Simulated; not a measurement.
## Geometry relaxation, with input and output: Sn$_{16}$NO$_{15}$ (charge +1) (part 1 of 3)

- system: Sn$_{16}$NO$_{15}$ (defect cell, 32 atoms in the cell, total charge +1)
- method: DFT PBE, scalar-relativistic, plane waves, PAW, no spin polarisation

The structure derives from a Materials Project entry. It belongs to a series of runs on one base structure; here: N on a O site (a), charge +1, atoms relaxed at the host's cell.

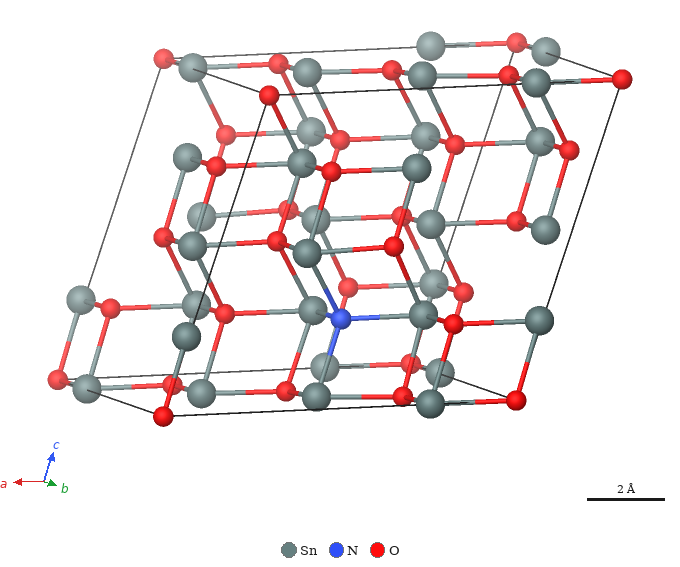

**Figure 1.** The structure as given in the input (ball-and-stick view of the cell of the calculation, seen at an oblique angle). An atom can appear more than once, as a periodic image. Near neighbours in the periodic cell (some may lie outside the picture): Sn has 1 N at 2.16 to 2.21 Å and 3 O at 2.27 to 2.33 Å; Sn has 4 O at 2.22 to 2.26 Å; N has 4 Sn at 2.16 to 2.21 Å; O has 4 Sn at 2.22 to 2.33 Å.

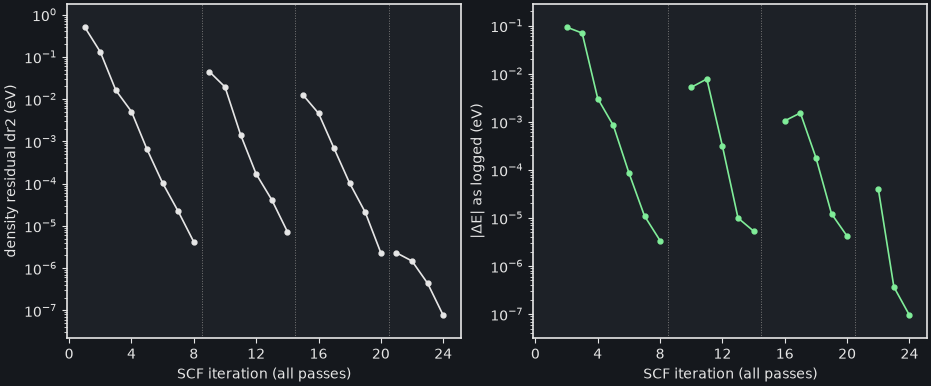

**Figure 2.** Convergence of the self-consistent field: density residual dr2 and size of the energy change against the SCF iteration. The dotted lines part the SCF passes of the relaxation: geometry steps, rejected trials and re-solves on a re-selected basis. The passes take 8, 6, 6 and 4 iterations.

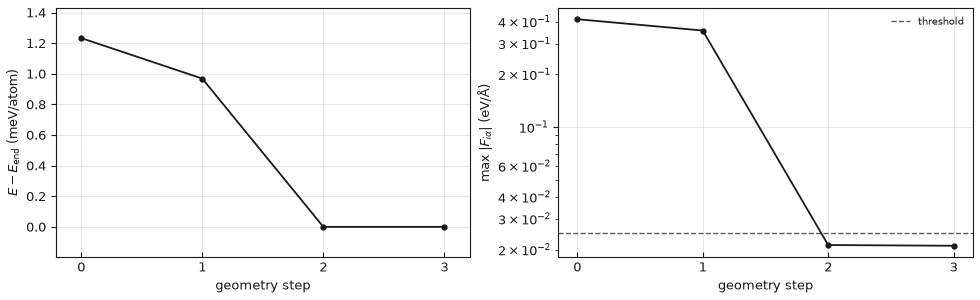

**Figure 3.** Progress of the relaxation, step by step (the first geometry is step 0 here and step 1 in the log).

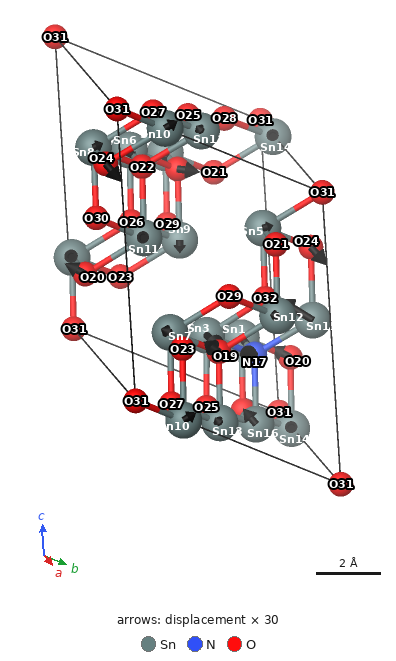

**Figure 4.** The starting structure with the displacements as black arrows, magnified 30 times (ball-and-stick view of the cell of the calculation, seen slightly off an axis). Sn15 moves most: 0.043 Å. Largest moves by element: Sn 0.043 Å, N 0.037 Å, O 0.026 Å. The lattice vectors keep their values. Among the contacts that change: Sn3–O19 2.325 → 2.268 Å, Sn15–O24 2.307 → 2.264 Å, Sn15–O32 2.294 → 2.265 Å, Sn1–N17 2.165 → 2.191 Å. Among the angles that change: N17–Sn15–O24 117.4° → 119.7°. Over 3 geometry steps the energy falls by 1.2 meV per atom. The largest force component goes from 0.41 to 0.021 eV/Å. (Atoms are counted from 1 in the order of the input.)

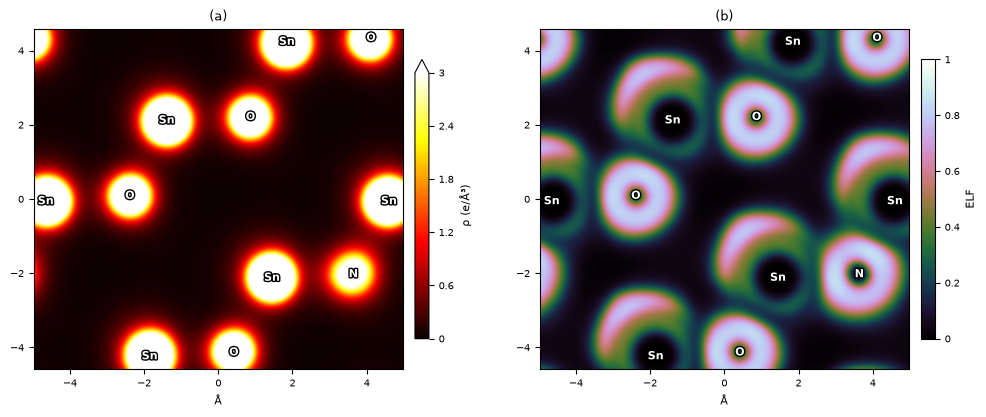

**Figure 5.** (a) valence electron density; (b) ELF on the (11̄0) plane of the calculation cell. Sn–N (2.19 Å): ρ is about 0.58 e/Å³ halfway; the ELF is about 0.30 at the midpoint (a polar contact without a shared pair, in a metal). Sn–O (2.25 Å): ρ is about 0.44 e/Å³ halfway; the ELF is about 0.20 at the midpoint; no shared pair; the contact is polar. Sn–O (2.26 Å): the density is about 0.43 e/Å³ at the midpoint; the ELF is about 0.20 at the midpoint (no shared pair; the contact is polar). Away from the nuclei the density in this plane falls to 0.01 e/Å³ at its lowest. The plotted fields are those of the smooth pseudo-waves, so they aren't physical inside the PAW spheres.

The input that produced these results follows, with the program's output.

## Input
```yaml
crystal:
  lattice:
    - [7.7365256454, 0.0, -5.0662400767]
    - [-7.7365256454, 0.0, -5.0662400767]
    - [0.0, 7.7365256454, 5.0662400767]
  atoms:
    - { symbol: Sn, position: [0.2660609647, 0.7595754673, 0.251694926] }
    - { symbol: Sn, position: [0.0104495765, 0.5116176822, 0.7507658824] }
    - { symbol: Sn, position: [0.506406347, 0.5179281132, 0.2501516718] }
    - { symbol: Sn, position: [0.0122065653, 0.0114206967, 0.250054434] }
    - { symbol: Sn, position: [0.7598343877, 0.7605943989, 0.7492061766] }
    - { symbol: Sn, position: [0.2607163781, 0.2614202217, 0.7508406996] }
    - { symbol: Sn, position: [0.7604737846, 0.2630870585, 0.2501302787] }
    - { symbol: Sn, position: [0.5096973066, 0.010874854, 0.7493699298] }
    - { symbol: Sn, position: [0.2392124097, 0.4901146754, 0.5019248159] }
    - { symbol: Sn, position: [0.9872311304, 0.2381907649, -0.0018472421] }
    - { symbol: Sn, position: [0.4897837672, 0.2400926396, 0.5004016828] }
    - { symbol: Sn, position: [0.9890199851, 0.7405982129, 0.5002578249] }
    - { symbol: Sn, position: [0.7388421037, 0.4903912266, -9.08948e-05] }
    - { symbol: Sn, position: [0.2393879606, 0.9897599279, -0.0003179405] }
    - { symbol: Sn, position: [0.7358871045, 0.987419897, 0.4932325113] }
    - { symbol: Sn, position: [0.4897719783, 0.7413993499, 0.0055787604] }
    - { symbol: "N", position: [0.4971355416, 0.7534521233, 0.2499860486] }
    - { symbol: O, position: [0.2482796142, 0.499115976, 0.7510297536] }
    - { symbol: O, position: [0.751493897, 0.5029679579, 0.2501210458] }
    - { symbol: O, position: [0.2522835887, 1.0026025514, 0.2500284905] }
    - { symbol: O, position: [-0.0004547892, 0.7505976256, 0.7499003308] }
    - { symbol: O, position: [0.4997267321, 0.2507076789, 0.7501594595] }
    - { symbol: O, position: [-0.000120309, 0.2507649102, 0.2500563751] }
    - { symbol: O, position: [0.7472255123, 0.9981675338, 0.7491120234] }
    - { symbol: O, position: [0.4998330107, 0.495919795, -0.004511833] }
    - { symbol: O, position: [0.250023107, 0.2507233615, 0.5003866736] }
    - { symbol: O, position: [0.7494245086, 0.2505292245, -0.0002574266] }
    - { symbol: O, position: [0.2449097547, 0.750784134, -0.0048072599] }
    - { symbol: O, position: [-0.0001022846, 0.5009487693, 0.5004627081] }
    - { symbol: O, position: [0.4996292035, 1.005474612, 0.5048227677] }
    - { symbol: O, position: [-0.0004028992, 0.0003421874, -0.0002922469] }
    - { symbol: O, position: [0.754412007, 0.7506187286, 0.5046369399] }
  host:
    lattice:
      - [3.8682628227, 0.0, 0.0]
      - [0.0, 3.8682628227, 0.0]
      - [0.0, 0.0, 5.0662400767]
    atoms:
      - { symbol: Sn, position: [0.0, 0.5, 0.2287756883] }
      - { symbol: Sn, position: [0.5, 0.0, 0.7712243117] }
      - { symbol: O, position: [0.5, 0.5, 0.0] }
      - { symbol: O, position: [0.0, 0.0, 0.0] }
total_charge: 1
basis:
  ecutwfc: 420
  xc_grid: 2
kpoints:
  mp_grid: { grid: [3, 3, 3], shift: [0.0, 0.0, 0.0] }
hamiltonian:
  xc: pbe
scf:
  occupations: { method: gaussian, width: 0.02 }
output:
  forces: true
  stress: false
  eigenvalues: true
  charged_corrections:
    defect_position: [0.5, 0.75, 0.25]
    epsilon: [[22.126, 0.0, 0.0], [0.0, 22.126, 0.0], [0.0, 0.0, 11.7743]]
  write_density: true
  write_potential: true
  elf: true
  volumetric_format: npy
relax:
  adjacent_minimum: "off"
  f_tol: 0.025
  max_steps: 45
```

Launched with:
```bash
dft run input.yaml --threads 4 --pin off --max-ram 10240MiB --backend cpu --events-out ev --progress --plain --runs-dir out
```

## The program's output
```
Engine: dft, aarch64-unknown-linux-gnu
Pseudopotentials: kind: paw
Pseudopotential: Sn, paw, valence charge 14, recommended cutoff 420 eV (normal), Sn.paw
Pseudopotential: N, paw, valence charge 5, recommended cutoff 420 eV (normal), N.paw
Pseudopotential: O, paw, valence charge 6, recommended cutoff 420 eV (normal), O.paw
Functional definition: PBE
  parameter kappa = 0.804
  parameter beta = 0.06672455060314922
  exchange = pbe_x(kappa = kappa, mu = beta*pi^2/3)
  correlation = pbe_c(beta = beta)
Crystal: 32 atoms, lattice volume = 606.468 Å³
Basis set: ecut = 420 eV, 11877 PW (Γ), exchange–correlation on 128×128×128 points (8 copies of the dense FFT grid, shifted against one another)
Bands: 191, of which v1, the nominal top of the filled ones, is band 159 counted from 1 (158 counted from 0)
Symmetry: 1 space group operations
Space group: P1 (ITA 1), of the structure as read, at distance tolerance 8.5e-5 Å
k-points: 14 of 27 (time reversal used)
Non-local potential: Sn, projectors of the file, l = 0: 2, l = 1: 2, l = 2: 2, l = 3: 2
Non-local potential: N, projectors of the file, l = 0: 2, l = 1: 2, l = 2: 1
Non-local potential: O, projectors of the file, l = 0: 2, l = 1: 2, l = 2: 1
PAW form: soft (Blöchl's): semilocal exchange-correlation on the pseudo side does not see the compensation charge
PAW one-centre angular grid: Sn, 590 points (default); XC on 64 Gauss nodes
PAW one-centre angular grid: N, 110 points (default); XC on 64 Gauss nodes
PAW one-centre angular grid: O, 110 points (default); XC on 64 Gauss nodes
Initial density: superposition of atomic densities (neutral atoms scaled as one to the charged cell's electrons: chi_scale 0, normalization atom), corrected by the library's trained network
Initial wavefunctions: pseudopotential atomic-orbital guess
Functional: x = pbe(κ = 0.804, μ = 0.2195149727645171), c = pbe(β = 0.06672455060314922)
SCF iter   1: F=—  HF=-105291.304046 eV  |F-HF|=—  |Δ(HF+E_count)|=         —  Δρ=8.83e-3  dr2=5.06e-1  ethr=1.77e-3  ⟨swp⟩=6.6  Hψ=11312  notcnv=0  defer=12
preconditioner: auto → LDOS  [insulator: Δε(μ)=0.100 eV  Ē_g=17.974 eV  σ=0.020 eV  W_gap=0.74  n_scr=158 (ndim 8)  ℏωp=26.9 eV  f_vac=0.033  D(μ)=13.31/eV (n_scr^D=78)  ε∞_Penn≈3.2  β→1.0]
SCF iter   2: F=—  HF=-105291.210531 eV  |F-HF|=—  |Δ(HF+E_count)|=   9.35e-2  Δρ=4.99e-3  dr2=1.31e-1  ethr=1.59e-4  ⟨swp⟩=3.0  Hψ=5516  notcnv=0  defer=338
SCF iter   3: F=—  HF=-105291.140261 eV  |F-HF|=—  |Δ(HF+E_count)|=   7.03e-2  Δρ=1.42e-3  dr2=1.61e-2  ethr=4.12e-5  ⟨swp⟩=3.3  Hψ=4780  notcnv=0  defer=338
SCF iter   4: F=—  HF=-105291.137214 eV  |F-HF|=—  |Δ(HF+E_count)|=   3.05e-3  Δρ=9.33e-4  dr2=5.07e-3  ethr=5.05e-6  ⟨swp⟩=2.6  Hψ=4980  notcnv=0  defer=338
SCF iter   5: F=—  HF=-105291.136374 eV  |F-HF|=—  |Δ(HF+E_count)|=   8.40e-4  Δρ=2.91e-4  dr2=6.44e-4  ethr=1.59e-6  ⟨swp⟩=2.0  Hψ=3412  notcnv=0  defer=338
SCF iter   6: F=—  HF=-105291.136287 eV  |F-HF|=—  |Δ(HF+E_count)|=   8.68e-5  Δρ=1.28e-4  dr2=1.03e-4  ethr=2.02e-7  ⟨swp⟩=2.0  Hψ=4145  notcnv=0  defer=338
SCF iter   7: F=—  HF=-105291.136276 eV  |F-HF|=—  |Δ(HF+E_count)|=   1.10e-5  Δρ=5.48e-5  dr2=2.20e-5  ethr=3.22e-8  ⟨swp⟩=2.2  Hψ=3812  notcnv=0  defer=338
SCF iter   8: F=-105291.136270 eV  HF=-105291.136273 eV  |F-HF|=3.60e-6  |Δ(HF+E_count)|=   3.38e-6  Δρ=2.23e-5  dr2=4.16e-6  ethr=4.91e-9  ⟨swp⟩=17.8  Hψ=27086  notcnv=0
SCF 1 converged in 8 iterations: F = -105291.136270 eV  dr2 = 4.16e-6
  greatest PAW one-centre occupation: 0.993 electrons in one spin orbital (limit 2), on the Sn atom at site 5 (counted from 0), in its partial waves of l = 2
relax step   1: F+E_penalty+E_count = -105291.13626951 eV  Δ(F+E_penalty+E_count) = +0.000e0 eV  max|allowed force component| = 4.129e-1 eV/Å  Δτ_max = 0.0000 Å  (8 SCF iters, dr2 threshold 1.56e-5 eV, accepted)
Initial density: handed on by an earlier stage of this run
Initial wavefunctions: those handed on with the density
iter 1 solved again at ethr=1.39e-5 eV; its pass at ethr=3.10e-3 eV (dr2=4.41e-2 eV) is discarded
SCF iter   1: F=—  HF=-105291.158098 eV  |F-HF|=—  |Δ(HF+E_count)|=         —  Δρ=3.18e-3  dr2=4.45e-2  ethr=1.39e-5  ⟨swp⟩=2.0  Hψ=8038  notcnv=0  defer=338
preconditioner: auto → LDOS  [insulator: Δε(μ)=0.100 eV  Ē_g=17.888 eV  σ=0.020 eV  W_gap=0.71  n_scr=158 (ndim 8)  ℏωp=26.9 eV  f_vac=0.033  D(μ)=13.28/eV (n_scr^D=78)  ε∞_Penn≈3.3  β→1.0]
SCF iter   2: F=—  HF=-105291.152865 eV  |F-HF|=—  |Δ(HF+E_count)|=   5.23e-3  Δρ=1.69e-3  dr2=1.94e-2  ethr=1.39e-5  ⟨swp⟩=3.1  Hψ=4743  notcnv=0  defer=338
SCF iter   3: F=—  HF=-105291.145074 eV  |F-HF|=—  |Δ(HF+E_count)|=   7.79e-3  Δρ=3.98e-4  dr2=1.44e-3  ethr=6.10e-6  ⟨swp⟩=2.6  Hψ=4685  notcnv=0  defer=338
SCF iter   4: F=—  HF=-105291.144764 eV  |F-HF|=—  |Δ(HF+E_count)|=   3.11e-4  Δρ=1.28e-4  dr2=1.69e-4  ethr=4.52e-7  ⟨swp⟩=2.0  Hψ=4679  notcnv=0  defer=338
SCF iter   5: F=—  HF=-105291.144754 eV  |F-HF|=—  |Δ(HF+E_count)|=   9.97e-6  Δρ=5.59e-5  dr2=4.15e-5  ethr=5.32e-8  ⟨swp⟩=2.0  Hψ=3279  notcnv=0  defer=338
SCF iter   6: F=-105291.144742 eV  HF=-105291.144748 eV  |F-HF|=6.04e-6  |Δ(HF+E_count)|=   5.33e-6  Δρ=2.89e-5  dr2=7.34e-6  ethr=3.35e-9  ⟨swp⟩=17.9  Hψ=26597  notcnv=0
SCF 2 converged in 6 iterations: F = -105291.144742 eV  dr2 = 7.34e-6
  greatest PAW one-centre occupation: 0.993 electrons in one spin orbital (limit 2), on the Sn atom at site 11 (counted from 0), in its partial waves of l = 2
relax step   2: F+E_penalty+E_count = -105291.14474229 eV  Δ(F+E_penalty+E_count) = -8.473e-3 eV  max|allowed force component| = 3.557e-1 eV/Å  Δτ_max = 0.0646 Å  (6 SCF iters, dr2 threshold 1.07e-5 eV, accepted)
SCF iter   1: F=—  HF=-105291.178519 eV  |F-HF|=—  |Δ(HF+E_count)|=         —  Δρ=1.79e-3  dr2=1.26e-2  ethr=5.04e-5  ⟨swp⟩=4.4  Hψ=4812  notcnv=0  defer=338
preconditioner: auto → LDOS  [insulator: Δε(μ)=0.137 eV  Ē_g=17.848 eV  σ=0.020 eV  W_gap=0.76  n_scr=158 (ndim 8)  ℏωp=26.9 eV  f_vac=0.033  D(μ)=14.28/eV (n_scr^D=86)  ε∞_Penn≈3.3  β→1.0]
SCF iter   2: F=—  HF=-105291.177473 eV  |F-HF|=—  |Δ(HF+E_count)|=   1.05e-3  Δρ=7.82e-4  dr2=4.63e-3  ethr=3.95e-6  ⟨swp⟩=2.1  Hψ=5416  notcnv=0  defer=338
SCF iter   3: F=—  HF=-105291.175938 eV  |F-HF|=—  |Δ(HF+E_count)|=   1.53e-3  Δρ=2.59e-4  dr2=6.79e-4  ethr=1.45e-6  ⟨swp⟩=2.0  Hψ=4650  notcnv=0  defer=338
SCF iter   4: F=—  HF=-105291.175759 eV  |F-HF|=—  |Δ(HF+E_count)|=   1.79e-4  Δρ=8.86e-5  dr2=1.02e-4  ethr=2.14e-7  ⟨swp⟩=2.1  Hψ=4467  notcnv=0  defer=338
SCF iter   5: F=—  HF=-105291.175747 eV  |F-HF|=—  |Δ(HF+E_count)|=   1.22e-5  Δρ=4.00e-5  dr2=2.09e-5  ethr=3.22e-8  ⟨swp⟩=2.0  Hψ=3597  notcnv=0  defer=338
SCF iter   6: F=-105291.175741 eV  HF=-105291.175743 eV  |F-HF|=1.84e-6  |Δ(HF+E_count)|=   4.18e-6  Δρ=1.49e-5  dr2=2.30e-6  ethr=2.49e-9  ⟨swp⟩=18.0  Hψ=26333  notcnv=0
SCF 3 converged in 6 iterations: F = -105291.175741 eV  dr2 = 2.30e-6
  greatest PAW one-centre occupation: 0.993 electrons in one spin orbital (limit 2), on the Sn atom at site 12 (counted from 0), in its partial waves of l = 2
```

Run time: the PBE relaxation behind this (32 atoms in its input) took 6.3 min on 4 threads of Arm Neoverse V1, with a peak memory of 3 GiB. The machine was shared, and the program was a development build.
